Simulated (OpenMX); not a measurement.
**A series of single points on AlRu**

System: AlRu (Pm-3m, 2 atoms in the cell).
Method: Kohn-Sham DFT of a periodic cell, PBE, OpenMX 2013 PBE set, no spin polarisation (OpenMX 3.8.5).

The 7 runs differ only in the geometry, by an even scaling of the cell at fixed fractional positions. The structure derives from an entry of the Crystallography Open Database.

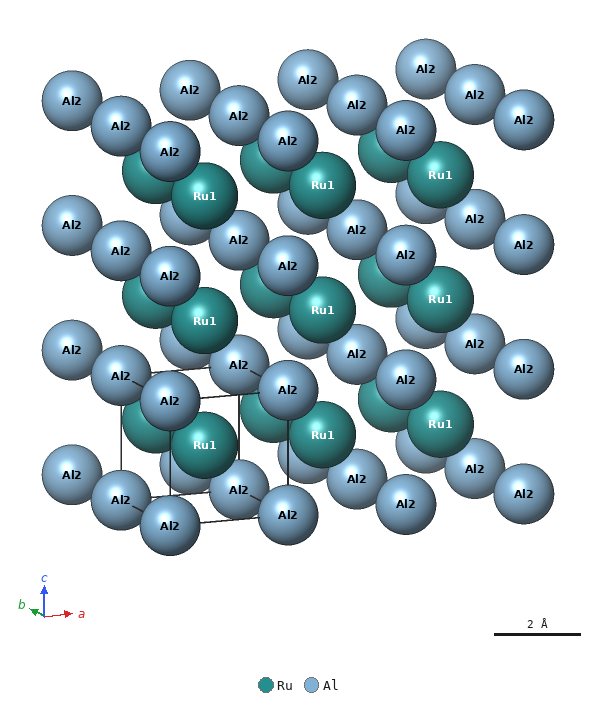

Figure 1. The structure of run 4 (spheres-only view of the cell of the calculation, repeated 3 × 2 × 3, seen slightly off an axis; atoms are numbered from 1 in the order of the input).

## Input of run 4
```
System.CurrrentDirectory             ./
System.Name                          AlRu
DATA.PATH                            ./DFT_DATA13
level.of.stdout                      1
level.of.fileout                     0
Species.Number                       2
<Definition.of.Atomic.Species
  Ru  Ru7.0-s3p2d2           Ru_PBE13
  Al  Al7.0-s2p2d1           Al_PBE13
Definition.of.Atomic.Species>

Atoms.Number                         2
Atoms.SpeciesAndCoordinates.Unit     FRAC
<Atoms.SpeciesAndCoordinates
    1  Ru    0.5000000000    0.5000000000    0.5000000000   7.000  7.000
    2  Al    0.0000000000    0.0000000000    0.0000000000   1.500  1.500
Atoms.SpeciesAndCoordinates>

Atoms.UnitVectors.Unit               Ang
<Atoms.UnitVectors
     2.9916000000    0.0000000000    0.0000000000
     0.0000000000    2.9916000000    0.0000000000
     0.0000000000    0.0000000000    2.9916000000
Atoms.UnitVectors>

scf.XcType                           GGA-PBE
scf.SpinPolarization                 off
scf.ElectronicTemperature            580.226
scf.energycutoff                     400.0
scf.maxIter                          100
scf.EigenvalueSolver                 band
scf.Kgrid                            9 9 9
scf.Mixing.Type                      rmm-diisk
scf.Init.Mixing.Weight               0.05
scf.Min.Mixing.Weight                0.001
scf.Max.Mixing.Weight                0.3
scf.Mixing.History                   25
scf.Mixing.StartPulay                8
scf.criterion                        1.0e-8
scf.stress.tensor                    on
MD.Type                              nomd
```

Command:
```bash
openmx AlRu.dat -nt 1 > AlRu.std
```

Lattice vectors (Å) and fractional positions of run 4:
```
   2.991600    0.000000    0.000000
   0.000000    2.991600    0.000000
   0.000000    0.000000    2.991600
Ru  0.500000  0.500000  0.500000
Al  0.000000  0.000000  0.000000
```

Run 3 has the same physical settings and fractional positions; its lattice vectors (Å) are:
```
   2.971522    0.000000    0.000000
   0.000000    2.971522    0.000000
   0.000000    0.000000    2.971522
```

## Results, with one run withheld

```csv
run,volume per atom (Å³),"free energy per atom, from the lowest run given (meV)"
1,12.584,59.73
2,12.851,32.26
3,13.119,?
4,13.387,3.16
5,13.655,0.00
6,13.922,3.35
7,14.190,12.43
```

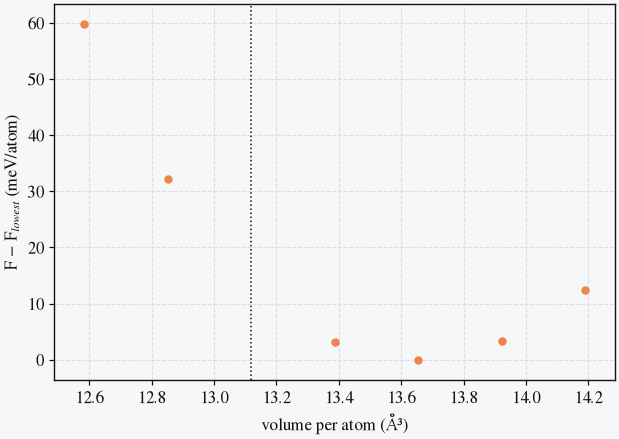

Figure 2. Free energy per atom of the runs given; the dotted line marks run 3.

Estimate the energy of run 3 from the others.

A cubic polynomial in V^(−2/3) (the Birch–Murnaghan form), fitted to the 6 runs given, misses them by at most 0.04 meV per atom. With x = V^(−2/3) − 0.17715 Å⁻², it reads F = 2.6072 + 2551.8 x + 6.273e+05 x² + 1.0136e+06 x³ (meV per atom). At run 3 it gives 13.66 meV per atom, and the run itself gives 13.72. The fit has its minimum at 13.647 Å³ per atom, where V d²F/dV² gives 199 GPa: the bulk modulus at this level, since symmetry fixes the shape and the positions.

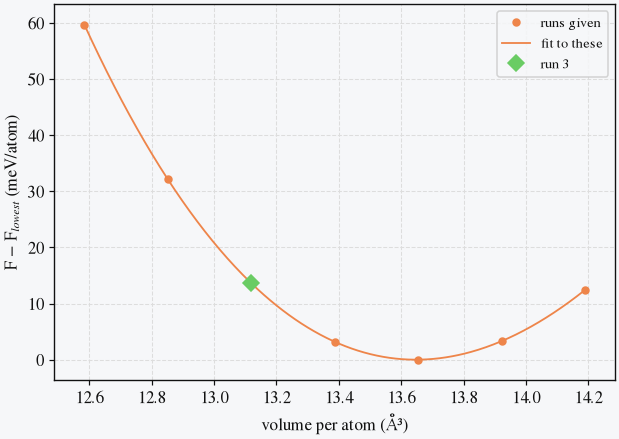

Figure 3. The fit and the withheld run.

## Some lines of the output (run 3)
```
[...]
  Cell_Volume =    177.065176504426 (Bohr^3)
        Total energy (Hartree) at MD = 1
   kloop=0
   kloop=1
   kloop=364
```

Notes: With a small basis of atomic orbitals these values can differ much from converged plane-wave results.

Timing: 7 timed runs behind this (PBE single point; inputs of 2 atoms) needed 85 s to 1.8 min of wall time each (median 97 s), on one thread of Arm Neoverse V1. The hosts were shared with other jobs.
